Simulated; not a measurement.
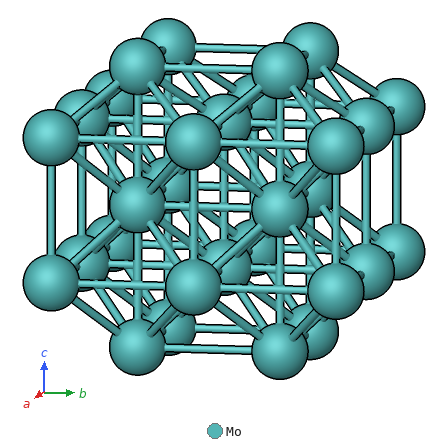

System: N on a slab of content Mo. The picture shows the clean slab (repeated in the plane, vacuum cut away).

Structure:
```xyz
5
Lattice="3.1293 0.0000 0.0000 0.0000 3.1293 0.0000 0.0000 0.0000 23.2586" Properties=species:S:1:pos:R:3 pbc="T T T"
Mo    1.5647    1.5647    8.5001
Mo    0.0000    0.0000   10.0647
Mo    1.5647    1.5647   11.5898
Mo    0.0000    0.0000   13.2148
Mo    1.5647    1.5647   14.5934
```

Method: adsorption at several starting sites on a slab cut from the named crystal, one adsorbate a surface cell, the lower planes held, the adsorption energy counts from the clean slab and the free, spin-polarised adsorbate, negative where bound, plane waves with PAW datasets, Γ-centred k mesh. Level: PBEsol, no spin polarisation.

```
                   setting             value
           crystal formula                Mo
crystal space group number               229
            Miller index h                 1
            Miller index k                 0
            Miller index l                 0
                 top plane                Mo
              bottom plane                Mo
                    planes                 5
              surface cell            (1, 1)
     slab thickness as cut            6.26 Å
                    vacuum              17 Å
              surface area          9.793 Å²
               wave cutoff            420 eV
                    k mesh             9×9×1
               occupations          Gaussian
            smearing width            0.1 eV
                  boundary  dipole corrected
                 adsorbate                 N
```

Sites are named by a rule of distances and placed in fractions of the cell vectors a and b; the slab's top layers relax too; key: 1 = top site at (0.50, 0.50); 2 = bridge site at (0.00, 0.50); 3 = hollow over site at (0.00, 0.00).

Predict the adsorption energy of each starting site.

Among these starts the lowest is no. 3, at −7.605 eV; the next, no. 2, is 1.101 eV higher.

```json
{"starting site": "no. 1", "adsorption energy (eV)": "-4.954", "height over highest slab atom (Å)": "1.651", "dipole change (e Å)": "-0.227"}
{"starting site": "no. 2", "adsorption energy (eV)": "-6.504", "height over highest slab atom (Å)": "0.984", "dipole change (e Å)": "-0.138"}
{"starting site": "no. 3", "adsorption energy (eV)": "-7.605", "height over highest slab atom (Å)": "0.232", "dipole change (e Å)": "0.012"}
```

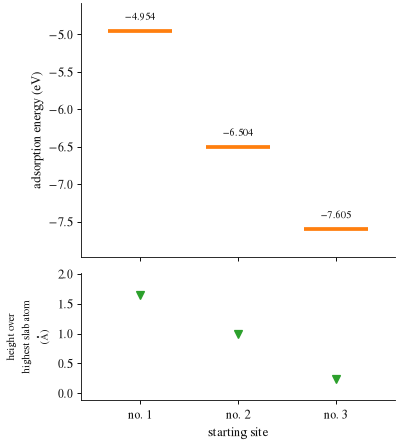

Keep in mind: no spin polarisation, a magnetic state may lie lower; xc potential rough in thin density.

Timing: 4 timed runs behind this (PBEsol relaxation; inputs of 5 to 6 atoms) took 33 to 73 s of wall time each, on 1 to 2 threads of Arm Neoverse V2 or Intel Xeon Platinum 8488C (Sapphire Rapids). Launch command of the longest: `dft run input.yaml --threads 1 --pin off --max-ram 2560MiB --backend cpu --events-out ev --progress --plain --runs-dir out`. The hosts were shared with other jobs. The program was a development build.
